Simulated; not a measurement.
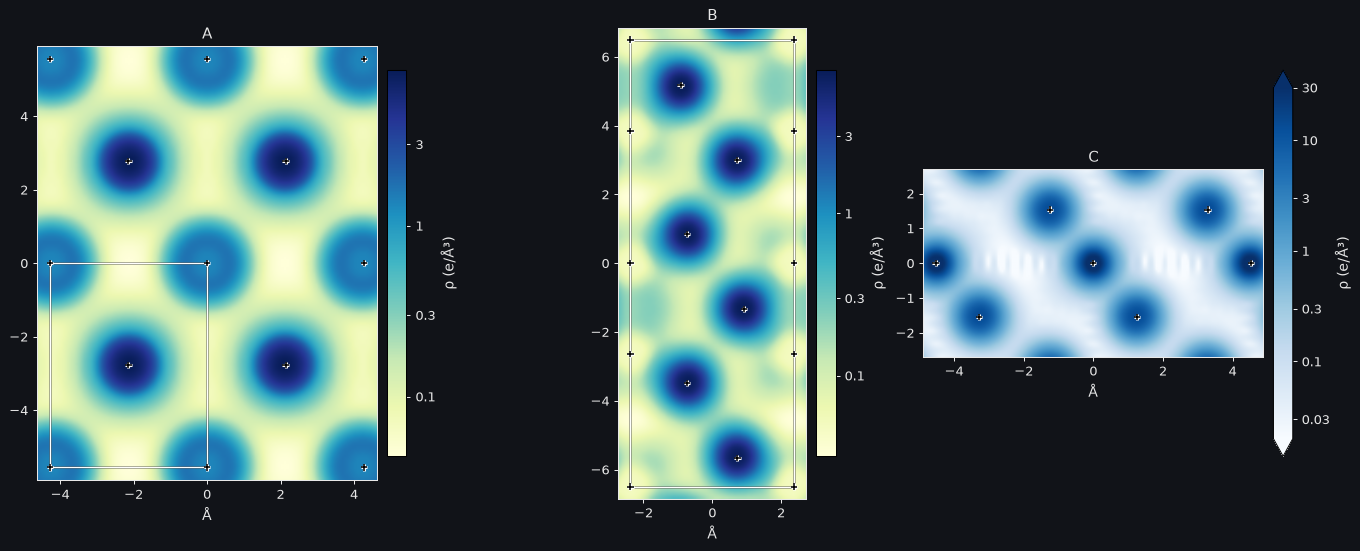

The valence pseudo-density of 3 systems, each on a plane through atoms (crosses mark nuclei in the plane).

The calculation used an electronic-structure code, DFT r2SCAN, scalar-relativistic, plane waves, PAW.

System 1: ZnF₂, the (001) plane of the conventional cell. Space group Pnnm; a generated structure, not necessarily the stable one; computed pressure about 5 GPa in this cell.

System 2: LaBi, the (011̄) plane of the conventional cell. Space group P4/mmm; a generated structure, not necessarily the stable one.

System 3: Al₂O₃, the (100) plane of the conventional cell. Space group R-3c.

```yaml
crystal:
  lattice:
    - [4.75894, 0.00000, 0.00000]
    - [-2.37947, 4.12136, 0.00000]
    - [0.00000, 0.00000, 12.99528]
  atoms:
    - { symbol: Al, position: [0.66667, 0.33333, 0.18526] }
    - { symbol: Al, position: [0.33333, 0.66667, 0.51859] }
    - { symbol: Al, position: [0.00000, 0.00000, 0.85192] }
    - { symbol: Al, position: [0.33333, 0.66667, 0.31474] }
    - { symbol: Al, position: [0.00000, 0.00000, 0.64808] }
    - { symbol: Al, position: [0.66667, 0.33333, 0.98141] }
    - { symbol: Al, position: [0.00000, 0.00000, 0.14808] }
    - { symbol: Al, position: [0.66667, 0.33333, 0.48141] }
    - { symbol: Al, position: [0.33333, 0.66667, 0.81474] }
    - { symbol: Al, position: [0.33333, 0.66667, 0.01859] }
    - { symbol: Al, position: [0.00000, 0.00000, 0.35192] }
    - { symbol: Al, position: [0.66667, 0.33333, 0.68526] }
    - { symbol: O, position: [0.97300, 0.33333, 0.08333] }
    - { symbol: O, position: [0.63967, 0.66667, 0.41667] }
    - { symbol: O, position: [0.30634, 0.00000, 0.75000] }
    - { symbol: O, position: [0.66667, 0.63967, 0.08333] }
    - { symbol: O, position: [0.33333, 0.97300, 0.41667] }
    - { symbol: O, position: [0.00000, 0.30634, 0.75000] }
    - { symbol: O, position: [0.36033, 0.02700, 0.08333] }
    - { symbol: O, position: [0.02700, 0.36033, 0.41667] }
    - { symbol: O, position: [0.69366, 0.69366, 0.75000] }
    - { symbol: O, position: [0.69366, 0.00000, 0.25000] }
    - { symbol: O, position: [0.36033, 0.33333, 0.58333] }
    - { symbol: O, position: [0.02700, 0.66667, 0.91667] }
    - { symbol: O, position: [0.00000, 0.69366, 0.25000] }
    - { symbol: O, position: [0.66667, 0.02700, 0.58333] }
    - { symbol: O, position: [0.33333, 0.36033, 0.91667] }
    - { symbol: O, position: [0.30634, 0.30634, 0.25000] }
    - { symbol: O, position: [0.97300, 0.63967, 0.58333] }
    - { symbol: O, position: [0.63967, 0.97300, 0.91667] }
```

Match each panel to its system.

Panel A is system 2, LaBi: the plane holds La and Bi. La–Bi (3.51 Å): ρ at the midpoint is about 0.14 e/Å³. Panel B is system 3, Al₂O₃: the plane holds Al and O. Al–O (1.86 Å): ρ at the midpoint is about 0.65 e/Å³. Panel C is system 1, ZnF₂: the plane holds Zn and F. Zn–F (1.98 Å): the density is about 0.49 e/Å³ at the midpoint.

Run times: 3 timed runs behind this (r2SCAN cell relaxation; inputs of 2 to 10 atoms) took 18 to 66 s of wall time each, on 2 to 4 threads of Arm Neoverse V1 or Intel Xeon at 2.7 GHz. Launch command of the longest: `dft run input.yaml --threads 2 --pin off --max-ram 5120MiB --backend cpu --events-out ev --progress --plain --runs-dir out`. The hosts were shared, and the program was a development build.
